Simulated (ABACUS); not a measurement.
System: TlBiSe2, space group R-3m (No. 166), 4 atoms in the primitive cell.

Space group R-3m:H (No. 166). a = 4.282 Å, b = 4.282 Å, c = 22.755 Å, α = 90.00°, β = 90.00°, γ = 120.00°
```
atom  site  symmetry       x       y       z
  Bi    3a       -3m  0.0000  0.0000  0.0000
  Tl    3b       -3m  0.6667  0.3333  0.8333
  Se    6c        3m  0.3333  0.6667  0.9279
```

Method: LDA, PseudoDojo NC SR 0.4.1 LDA standard, no spin polarisation, no spin-orbit coupling, 1184 eV cutoff, Fermi-Dirac smearing of 0.05 eV (ABACUS 3.10.1).

What does the calculation give for the electronic structure? The path is Γ–L–B1|B–Z–Γ–X|Q–F–P1–Z|L–P.

A semiconductor. The gap along this path is 0.10 eV and direct: both edges lie at Γ. It is not wide against the smearing used. The top valence level at Γ is a single band, not degenerate (spin aside). The top valence band spans 1.7 eV and the lowest conduction band 2.6 eV. The direct gaps are 3.96 eV at L, 1.50 eV at P1 and 0.59 eV at F.

The density is read from an earlier self-consistent run, whose mesh may be coarse. Spin-orbit coupling is left out, which matters for Bi, Tl and Se. With spin-orbit coupling the bands at Γ invert, which makes this a topological insulator. The cell comes from a database of computed structures, and whether it is the stable form of this composition wasn't checked. In reduced coordinates of the cell that was run, L is (0.5, 0, 0), B1 is (0.5, 0.184, −0.184), B is (0.816, 0.5, 0.184), Z is (0.5, 0.5, 0.5), X is (0.342, 0, −0.342), Q is (0.658, 0.342, 0), F is (0.5, 0.5, 0), P1 is (0.658, 0.658, 0.184) and P is (0.816, 0.342, 0.342).

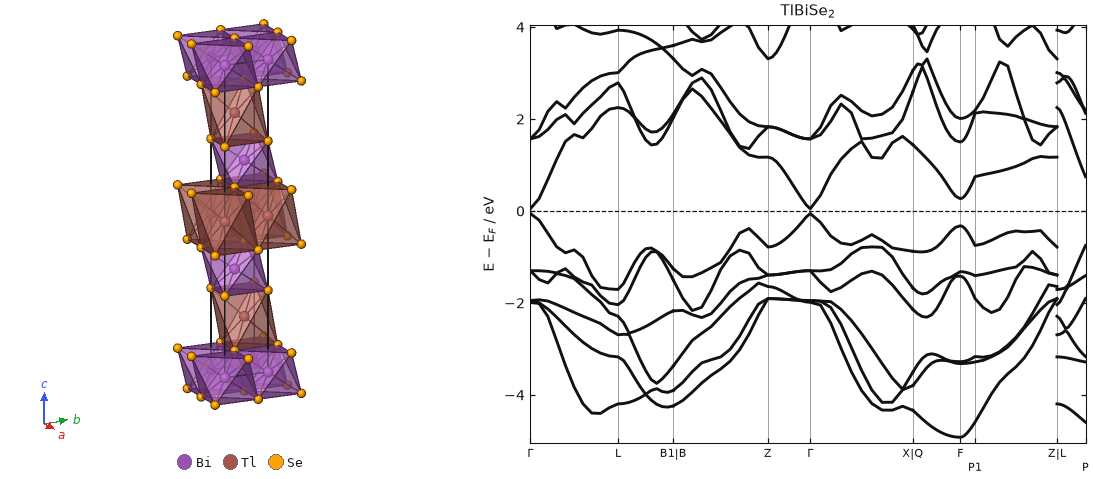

Band structure, beside the structure. Energies are counted from the Fermi level.

The ABACUS run behind this (4 atoms in its input, one SCF iteration) took 4.8 min of wall time on 4 MPI ranks of Intel Xeon Platinum 8259CL (Skylake/Cascade Lake). Launch command: `OMP_NUM_THREADS=1 mpirun -np 4 abacus > log`. The host was shared with other jobs, which can slow a run.
